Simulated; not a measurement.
**GdTlTe2: single-point calculation (part 1 of 3)**

GdTlTe2 (R-3m, 4 atoms in the cell), computed with DFT, PBE, PAW with the program's default frozen-core files, scalar-relativistic, spin-polarised.

The structure derives from a Materials Project entry. It belongs to a series of runs on one base structure; here: field of 300 T on the spins, PAW files. Figures and captions count atoms from 1; the log counts them from 0 in places.

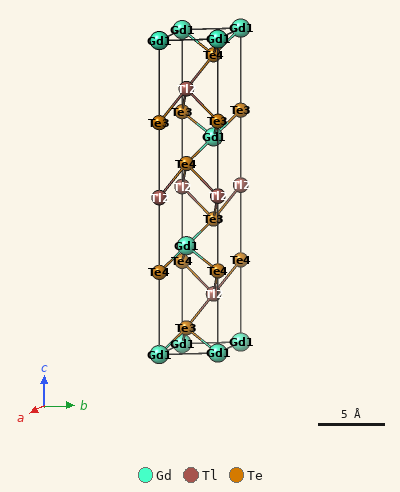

Figure 1. The structure as given in the input (ball-and-stick view of the cell 3 times as large as that of the calculation, set on its symmetry axes, seen slightly off an axis; atoms are numbered from 1 in the order of the input). An atom can appear more than once, as a periodic image. Near neighbours in the periodic cell (some may lie outside the picture): Gd has 6 Te at 3.13 Å; Tl has 6 Te at 3.48 Å; Te has 3 Gd at 3.13 Å and 3 Tl at 3.48 Å.

## Summary

```csv
quantity,value
outcome,converged
space group (tolerance 0.01 Å),R-3m (166)
electrons treated,63
free energy,−34740.7401 eV
Fermi energy,8.613 eV
net moment of the cell,6.99 μB
integrated absolute moment,7.06 μB
pressure,0.34 GPa
largest force (length of the vector),0.016 eV/Å
hardware,"2 threads of Arm Neoverse V2, 24 GiB of memory available, shared host"
wall time,46 s (CPU time 89 s)
peak memory,0.68 GiB
```

Spin–orbit coupling is left out, which matters for Tl.

## The input
```yaml
crystal:
  lattice:
    - [2.2461994078, 1.2968438328, 8.1286502263]
    - [-2.2461994078, 1.2968438328, 8.1286502263]
    - [0.0, -2.5936876655, 8.1286502263]
  atoms:
    - { symbol: Gd, position: [0.0, 0.0, 0.0], spin: -6.9 }
    - { symbol: Tl, position: [0.5, 0.5, 0.5] }
    - { symbol: Te, position: [0.7384081, 0.7384081, 0.7384081] }
    - { symbol: Te, position: [0.2615919, 0.2615919, 0.2615919] }
magnetization:
  spin_polarized: true
  magnetic_field: 300
kpoints:
  mp_grid: { grid: [7, 7, 7] }
scf:
  occupations: { method: fermi_dirac, width: 0.05 }
  convergence: { dr2_threshold: 1.0e-10 }
hamiltonian:
  xc: pbe
  pseudopotentials: { kind: paw }
output:
  forces: true
  stress: true
  eigenvalues: true
  write_density: true
  write_potential: true
  elf: true
  volumetric_format: npy
```

Run as:
```bash
dft run input.yaml --threads 2 --pin off --max-ram 6144MiB --backend cpu --events-out ev --progress --plain --runs-dir out
```

## What the program printed
```
basis.fft_grid_basis auto: the FFT boxes are laid along the combinations [[1, -1, 0], [0, 1, 0], [0, -1, 1]] of the cell's own vectors, 4.492, 8.532 and 4.492 Å long. The dense box has 32×60×32 points. Along the cell's own vectors, as sized, it would have 60×60×60, 3.52 times as many. Of the 12 symmetry operations that the crystal satisfies within crystal.symmetry.tolerance (time reversal apart; of a slab, those that keep its plane) the dense box along the cell's own vectors carries 12, and the one as laid loses 8 of those. basis.fft_grid_basis: typed keeps the cell's own vectors: state it where this run's energies or levels are differenced outside the engine with another run's, or held beside a run that keeps those vectors. Those combinations have planes normal to reciprocal vector 3, as the cell's own vectors have. Each planar average written beside output.write_density, output.write_potential has a row for each plane of the box: 32. The volumetric files lie along those combinations, not along the cell's own vectors: a cube or XSF file states them, and fields.json those of NumPy files.
Engine: dft, aarch64-unknown-linux-gnu
Pseudopotentials: kind: paw
Pseudopotential: Gd, paw, valence charge 18, recommended cutoff 420 eV (normal), Gd.paw
Pseudopotential: Tl, paw, valence charge 13, recommended cutoff 420 eV (normal), Tl.paw
Pseudopotential: Te, paw, valence charge 16, recommended cutoff 420 eV (normal), Te.paw
Functional definition: PBE
  parameter kappa = 0.804
  parameter beta = 0.06672455060314922
  exchange = pbe_x(kappa = kappa, mu = beta*pi^2/3)
  correlation = pbe_c(beta = beta)
Crystal: 4 atoms, lattice volume = 142.071 Å³
Basis set: ecut = 420 eV, 2799 PW (Γ), FFT grids on a1−a2, a2, −a2+a3, exchange–correlation on 64×120×64 points (8 copies of the dense FFT grid, shifted against one another)
Bands: 42, of which v1, the nominal top of the filled ones, is band 32 counted from 1 (31 counted from 0)
Symmetry: 12 space group operations
Space group: R-3m (ITA 166), of the structure as read, at distance tolerance 5.2e-5 Å
Magnetic group: BNS 166.97 (UNI 1327), of the structure as read, at distance tolerance 5.2e-5 Å
k-points: 44 of 343
Non-local potential: Gd, projectors of the file, l = 0: 3, l = 1: 2, l = 2: 2, l = 3: 3
Non-local potential: Tl, projectors of the file, l = 0: 2, l = 1: 2, l = 2: 2, l = 3: 1
Non-local potential: Te, projectors of the file, l = 0: 2, l = 1: 2, l = 2: 2, l = 3: 2
PAW form: soft (Blöchl's): semilocal exchange-correlation on the pseudo side does not see the compensation charge
PAW one-centre angular grid: Gd, 590 points (default); XC on 64 Gauss nodes
PAW one-centre angular grid: Tl, 590 points (default); XC on 64 Gauss nodes
PAW one-centre angular grid: Te, 590 points (default); XC on 64 Gauss nodes
Initial density: superposition of atomic densities (chi_scale 0.1, normalization cell, long waves kept (reshape's long-wave potential 0.12 eV rms))
Starting moments: Σ|m| = 6.9 μB on 1 of 4 sites
Magnetic field: 300 T along the axis of the moments, on the spin alone (17.3651 meV per μB along it)
Initial wavefunctions: pseudopotential atomic-orbital guess
Functional: x = pbe(κ = 0.804, μ = 0.2195149727645171), c = pbe(β = 0.06672455060314922)
```
